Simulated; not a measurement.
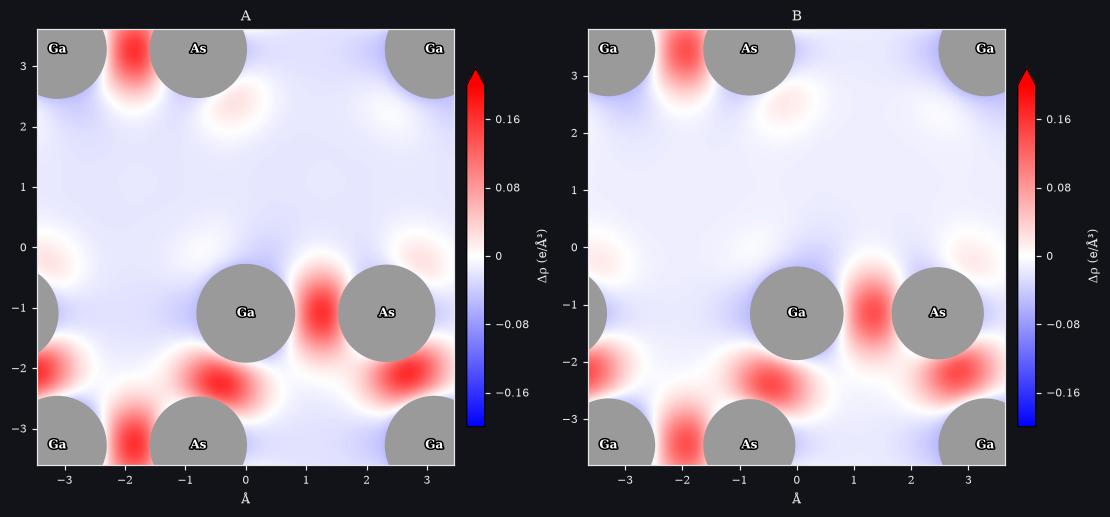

GaAs: deformation density on the (110) plane of the conventional cell at two volumes, with the same fractional coordinates and one colour scale. Grey discs cover the cores.

Space group P6_3mc. This isn't the usual form at ambient conditions. The cell comes from a database of computed structures, not from a measurement.

Level of theory: DFT PBE, scalar-relativistic, plane waves, PAW.

**Which panel is the larger cell, by how much, and what changes?**

B is the larger cell: A has 85 % of the volume of B.
From B to A, As–Ga goes from 2.45 to 2.32 Å, and Δρ at its midpoint from +0.13 to +0.16 e/Å³.
The pressure is 3 GPa in B and 20 GPa in A.
Bader charges in B: Ga +0.69 and As −0.69 e; in A: Ga +0.70 and As −0.70 e.
The rearranged charge is 0.24 e an atom in B and 0.25 e in A.

Of two timed runs behind this (inputs of 4 atoms), the shorter needed 61 s of wall time and the longer 69 s, on one thread of Arm Neoverse V1. The hosts were shared, and the program was a development build.
